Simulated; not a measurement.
# Band-structure calculation, with input and output: MoS₂

MoS₂ (R-3m, 3 atoms in the cell), computed with DFT PBE, scalar-relativistic, plane waves, PAW, no spin polarisation.

The structure comes from a database or a generator, so it may or may not be a known phase. Figures and captions count atoms from 1; the log counts them from 0 in places.

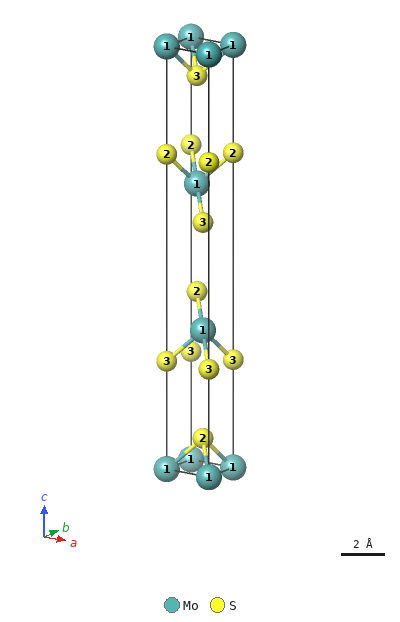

*The structure (ball-and-stick view of the cell 3 times as large as that of the calculation, set on its symmetry axes, seen slightly off an axis; atoms are numbered from 1 in the order of the input).*

Near neighbours in the crystal (not all of them lie inside the picture): Mo has 6 S at 2.43 Å; S has 3 Mo at 2.43 Å.

Key numbers

- outcome: converged
- space group (tolerance 0.01 Å): R-3m (166)
- electrons treated: 26
- free energy: −6761.9938 eV
- Fermi energy: 9.442 eV
- gap on the k-point mesh: none (metallic)
- pressure: 0.00 GPa
- largest force (length of the vector): under 0.001 eV/Å
- hardware: 1 thread of Intel Xeon @ 2.70GHz, 189 GiB of memory available, shared host
- wall time: 97 s
- peak memory: 1 GiB

Input
```yaml
crystal:
  lattice:
    - [1.5965900338, 0.9217916858, 6.763345833]
    - [-1.5965900338, 0.9217916858, 6.763345833]
    - [0.0, -1.8435833715, 6.763345833]
  atoms:
    - { symbol: Mo, position: [0.0, 0.0, 0.0] }
    - { symbol: S, position: [0.7447139149, 0.7447139149, 0.7447139149] }
    - { symbol: S, position: [0.2552860851, 0.2552860851, 0.2552860851] }
basis:
  ecutwfc: 420
kpoints:
  mp_grid: { grid: [18, 18, 18] }
  band_path:
    path:
      - [[0.0, 0.0, 0.0], [0.5, 0.5, 0.5], [0.82094961, 0.17905039, 0.5]]
      - [[0.5, -0.17905039, 0.17905039], [0.5, 0.0, 0.0], [0.0, 0.0, 0.0], [0.33952519, -0.33952519, 0.0]]
      - [[0.66047481, 0.0, 0.33952519], [0.5, 0.0, 0.5], [0.0, 0.0, 0.0]]
    npoints: 14
hamiltonian:
  xc: pbe
scf:
  occupations: { method: gaussian, width: 0.1 }
  n_extra_bands: 7
output:
  forces: true
  stress: true
  eigenvalues: true
  populations: true
  dos: { projected: true, de: 0.02, nscf_kmesh: { grid: [22, 22, 22] } }
  bader: true
  write_density: true
  write_potential: true
  elf: true
  volumetric_format: npy
```

Run as:
```bash
dft run input.yaml --threads 1 --pin off --max-ram 2560MiB --backend cpu --events-out ev --progress --plain --runs-dir out
```

The program's output
```
basis.fft_grid_basis auto: the FFT boxes are laid along the combinations [[1, -1, 0], [0, 1, 0], [0, -1, 1]] of the cell's own vectors, 3.193, 7.010 and 3.193 Å long. The dense box has 24×48×24 points. Along the cell's own vectors, as sized, it would have 48×48×48, 4.00 times as many. Of the 12 symmetry operations that the crystal satisfies within crystal.symmetry.tolerance (time reversal apart; of a slab, those that keep its plane) the dense box along the cell's own vectors carries 12, and the one as laid loses 8 of those. basis.fft_grid_basis: typed keeps the cell's own vectors: state it where this run's energies or levels are differenced outside the engine with another run's, or held beside a run that keeps those vectors. Those combinations have planes normal to reciprocal vector 3, as the cell's own vectors have. Each planar average written beside output.write_density, output.write_potential has a row for each plane of the box: 24. The volumetric files lie along those combinations, not along the cell's own vectors: a cube or XSF file states them, and fields.json those of NumPy files.
scf.n_extra_bands = 7 over 13 filled bands (N_el = 26.0): the run solves 20 bands
Engine: dft, x86_64-unknown-linux-gnu
Pseudopotentials: kind: paw
Pseudopotential: Mo, paw, valence charge 14, recommended cutoff 420 eV (normal), Mo.paw
Pseudopotential: S, paw, valence charge 6, recommended cutoff 420 eV (normal), S.paw
Functional definition: PBE
  parameter kappa = 0.804
  parameter beta = 0.06672455060314922
  exchange = pbe_x(kappa = kappa, mu = beta*pi^2/3)
  correlation = pbe_c(beta = beta)
Crystal: 3 atoms, lattice volume = 59.723 Å³
Basis set: ecut = 420 eV, 1175 PW (Γ), FFT grids on a1−a2, a2, −a2+a3, exchange–correlation on 48×96×48 points (8 copies of the dense FFT grid, shifted against one another)
Bands: 20, of which v1, the nominal top of the filled ones, is band 13 counted from 1 (12 counted from 0)
Symmetry: 12 space group operations
Space group: R-3m (ITA 166), of the structure as read, at distance tolerance 3.9e-5 Å
k-points: 580 of 5832
Non-local potential: Mo, projectors of the file, l = 0: 3, l = 1: 2, l = 2: 2, l = 3: 1
Non-local potential: S, projectors of the file, l = 0: 2, l = 1: 2, l = 2: 2
PAW form: soft (Blöchl's): semilocal exchange-correlation on the pseudo side does not see the compensation charge
PAW one-centre angular grid: Mo, 590 points (default); XC on 64 Gauss nodes
PAW one-centre angular grid: S, 110 points (default); XC on 64 Gauss nodes
Initial density: superposition of atomic densities (neutral atoms: chi_scale 0, normalization atom), corrected by the library's trained network
Initial wavefunctions: pseudopotential atomic-orbital guess
Functional: x = pbe(κ = 0.804, μ = 0.2195149727645171), c = pbe(β = 0.06672455060314922)
SCF iter   1: F=—  HF=-6761.995171 eV  |F-HF|=—  |Δ(HF+E_count)|=         —  Δρ=5.42e-3  dr2=1.93e-2  ethr=1.77e-3  ⟨swp⟩=6.0  Hψ=63964  notcnv=0  defer=4
preconditioner: auto → LDOS  [metal: Δε(μ)=0.004 eV  Ē_g=10.079 eV  σ=0.100 eV  W_gap=0.02  n_scr=16 (ndim 8)  ℏωp=20.4 eV  f_vac=0.088  D(μ)=1.05/eV (n_scr^D=2)  β→1.0]
SCF iter   2: F=—  HF=-6761.995457 eV  |F-HF|=—  |Δ(HF+E_count)|=   2.86e-4  Δρ=2.39e-3  dr2=9.90e-3  ethr=7.41e-5  ⟨swp⟩=2.5  Hψ=23760  notcnv=0  defer=59
SCF iter   3: F=—  HF=-6761.993849 eV  |F-HF|=—  |Δ(HF+E_count)|=   1.61e-3  Δρ=4.22e-4  dr2=2.99e-4  ethr=3.81e-5  ⟨swp⟩=2.2  Hψ=13454  notcnv=0  defer=59
SCF iter   4: F=—  HF=-6761.993819 eV  |F-HF|=—  |Δ(HF+E_count)|=   2.99e-5  Δρ=1.08e-4  dr2=5.51e-6  ethr=1.15e-6  ⟨swp⟩=2.0  Hψ=14689  notcnv=0  defer=59
SCF iter   5: F=—  HF=-6761.993822 eV  |F-HF|=—  |Δ(HF+E_count)|=   3.54e-6  Δρ=1.76e-5  dr2=1.41e-7  ethr=2.12e-8  ⟨swp⟩=2.0  Hψ=15378  notcnv=0  defer=61
SCF iter   6: F=-6761.993823 eV  HF=-6761.993823 eV  |F-HF|=5.47e-9  |Δ(HF+E_count)|=   1.92e-7  Δρ=2.81e-6  dr2=3.68e-9  ethr=3.85e-10  ⟨swp⟩=14.1  Hψ=86941  notcnv=0
SCF 1 converged in 6 iterations: F = -6761.993823 eV  dr2 = 3.68e-9
  greatest PAW one-centre occupation: 0.998 electrons in one spin orbital (limit 2), on the Mo atom at site 0 (counted from 0), in its partial waves of l = 0
NSCF: frozen V_eff on 101 k-points
NSCF: frozen V_eff on 1024 k-points
SCF converged after 6 iterations
Free energy (F): -6761.993823 eV
Harris-Foulkes:  -6761.993823 eV  (|F-HF|=5.47e-9)
Internal energy: -6761.988224 eV  (E = F + TS)
E sigma→0 (E₀):  -6761.991023 eV
Entropy (-TS):   -0.005598 eV (-1.866 meV/atom)
Fermi energy:    9.442318 eV
--- Per-component energies (eV) ---
  E_band       = -197.871419
  E_kinetic    = 653.999380
  E_local      = -2359.291921  (includes V_loc(G=0)·N_el)
  E_nonlocal   = 199.354985
  E_hartree    = 932.464606
  E_xc         = -377.447789
  E_vxc        = -403.567468  (∫ρ·V_xc dr)
  E_paw        = -4401.488339  (= ΣΔE_a)
  E_vpaw       = -153.293692  (= ΣTr[D̂ρ^β])
  E_aug_tail   = 0.000050  (compensation charges beyond the density's cutoff)
  E_ewald      = -1409.579196
  E_smearing   = -0.005598  (= −TS)
  E_closure    = 0.000000  (closes the sum)
  Σ components = -6761.993823   (vs F -6761.993823, Δ=0.00e0)
--- Forces (eV/Å), atoms counted from 1 ---
  atom   1  Mo     0.00000000     0.00000000    -0.00000000
  atom   2  S      0.00000000     0.00000000     0.00005995
  atom   3  S      0.00000000    -0.00000000    -0.00005995
  max |Σ_I F_I| component: 1.06e-30 eV/Å
--- Stress (GPa, compression-positive) ---
        0.001218       0.000000       0.000000
        0.000000       0.001218       0.000000
        0.000000       0.000000       0.002800
  P = ⅓ Tr σ = 0.0017 GPa (0.017 kbar)
--- Band table (eV; the first three rows and the last of 580) ---
  k-point 0: bands = ["-52.3824", "-26.4215", "-26.3529", "-26.3529", "-5.3964", "-4.1486", "2.8780", "5.5955", "5.5955", "7.1186", "8.2209", "8.5212", "8.5212", "9.2242", "9.2242", "12.5947", "12.5947", "15.2754", "15.6800", "18.7583"]
  k-point 1: bands = ["-52.3813", "-26.4193", "-26.3638", "-26.3554", "-5.3483", "-4.1349", "2.9414", "5.4274", "5.6233", "7.2321", "8.1176", "8.3084", "8.3264", "9.3226", "9.4305", "12.4352", "12.5654", "15.4245", "15.9350", "18.5888"]
  k-point 2: bands = ["-52.3782", "-26.4132", "-26.3952", "-26.3626", "-5.2071", "-4.0944", "3.1250", "5.0722", "5.6951", "7.2961", "7.5926", "7.9618", "8.3011", "9.4602", "9.7573", "12.1153", "12.5023", "15.7871", "16.5261", "18.3716"]
  k-point 579: bands = ["-52.3824", "-26.4215", "-26.3529", "-26.3529", "-5.3095", "-4.2883", "3.3387", "5.6000", "5.6000", "5.9547", "8.5241", "8.5241", "8.9414", "9.1949", "9.1949", "12.6305", "12.6305", "15.3917", "16.9171", "17.3854"]
--- Löwdin populations: 3 sites ---
  site symbol       q [e]
     0     Mo     13.6273
     1      S      6.0896
     2      S      6.0896
  spilling = 0.007444 (of n_electrons = 26.000000)
--- Bader charges: 3 sites ---
  site symbol  charge [e]  shift [e]
     0     Mo      1.2996     0.0016
     1      S     -0.6498     0.0008
     2      S     -0.6498     0.0008
  estimated error of the sums over rays = 2.4e-4 e
```

File bader_charges.tsv
```
# site	symbol	x_ang	y_ang	z_ang	partial_charge_e	electrons	volume_ang3	relative_density_drop	shared_charge_e	partial_wave_shift_e
# quadrature_error_electrons = 2.4e-4
0	Mo	0.0000	0.0000	0.0000	1.29961	40.70039	12.59	-	1.29961	0.00161
1	S	0.0000	0.0000	15.1103	-0.64980	16.64980	23.57	-	-0.64980	0.00080
2	S	0.0000	0.0000	5.1798	-0.64981	16.64981	23.57	-	-0.64981	0.00080
```

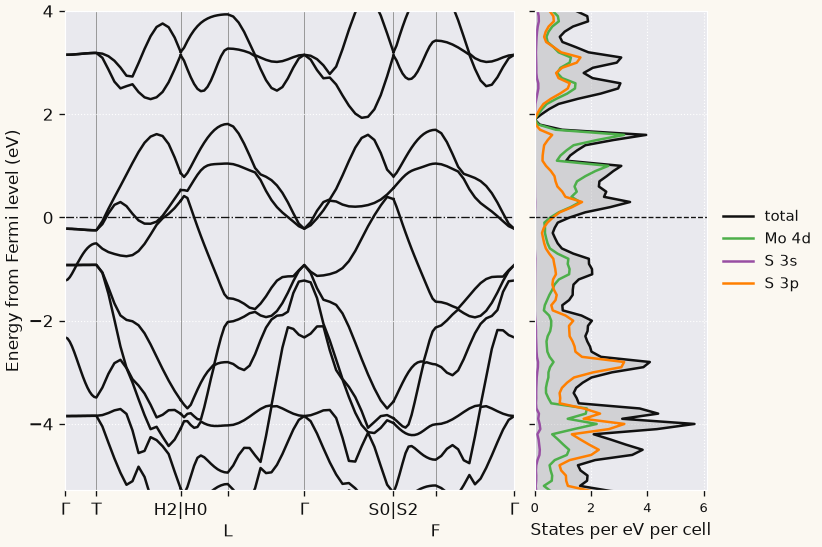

*Band structure along Γ–T–H2|H0–L–Γ–S0|S2–F–Γ and density of states (projected on Löwdin-orthogonalised atomic shells), with energies from the Fermi level.*

Bands cross the Fermi level: a metal at this level of theory.

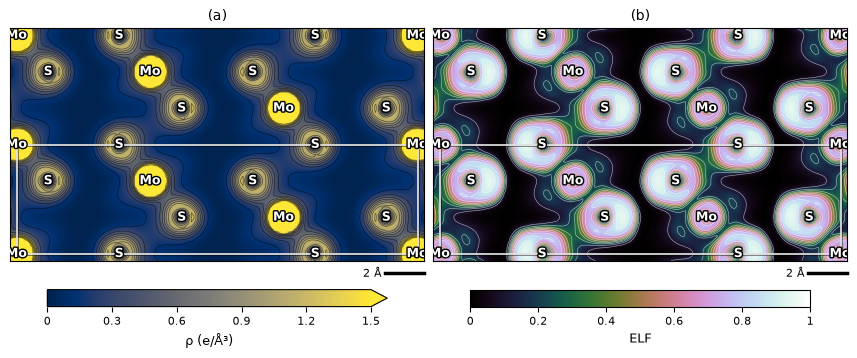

*(a) valence pseudo-density; (b) electron localisation function on the (110) plane of the conventional cell.*

Mo–S (2.43 Å): ρ at the midpoint is about 0.55 e/Å³; the ELF is about 0.40 at the midpoint. Away from the nuclei the density in this plane falls to 0.008 e/Å³ at its lowest. The strong features right at Mo lie inside the PAW spheres (semicore, d or f shells) and say nothing about bonding. The plotted fields are those of the smooth pseudo-waves, so they aren't physical inside the PAW spheres.

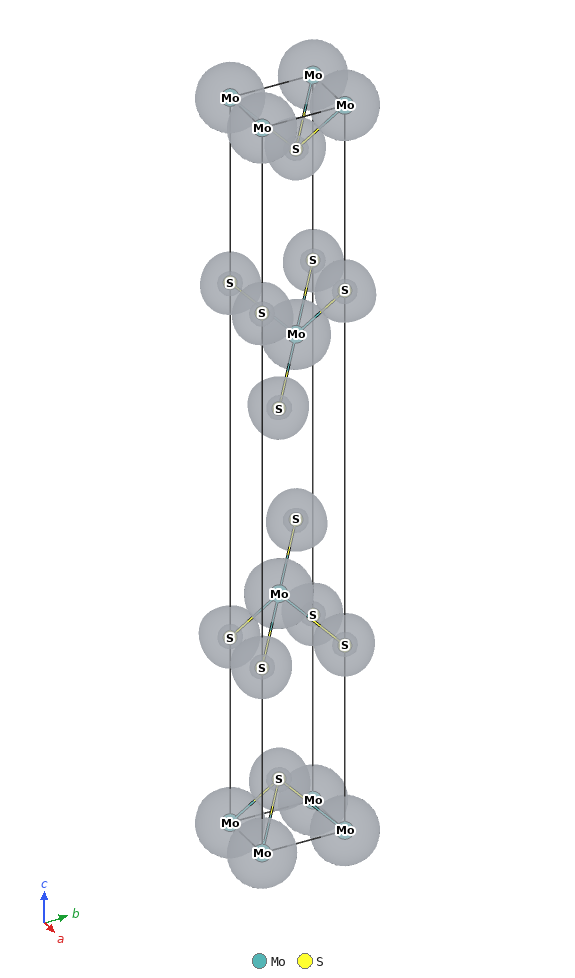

*Isosurface of the valence charge density (pseudo) at 0.8 e/Å³ (grey), seen slightly off an axis. Sticks mark near contacts. The outline is the cell set on symmetry axes.*

At this value the density breaks into separate islands; it holds about 55 % of the electrons treated as valence (semicore included). It is pinched off along the Mo–S (2.43 Å) contacts. On the grid the lowest density along these lines, outside the cores, is 0.55 e/Å³ (Mo–S, 2.43 Å).

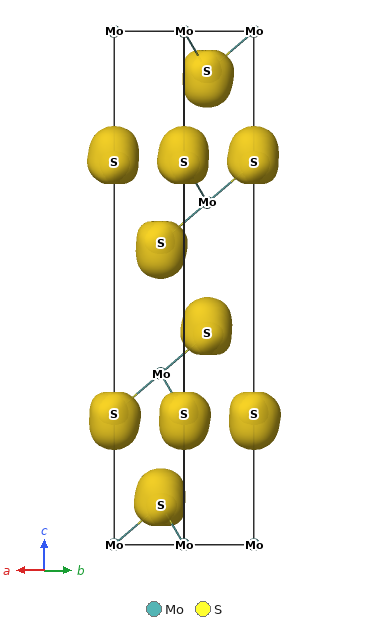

*Isosurface of the ELF at 0.75 (yellow), seen along [110]. Only the valence region is drawn (cores and ρ < 0.01 e/Å³ removed). Sticks mark near contacts. The outline is the cell set on symmetry axes.*

Along the contacts the grid gives the following. Mo–S (2.43 Å): the ELF is about 0.40 at the midpoint.
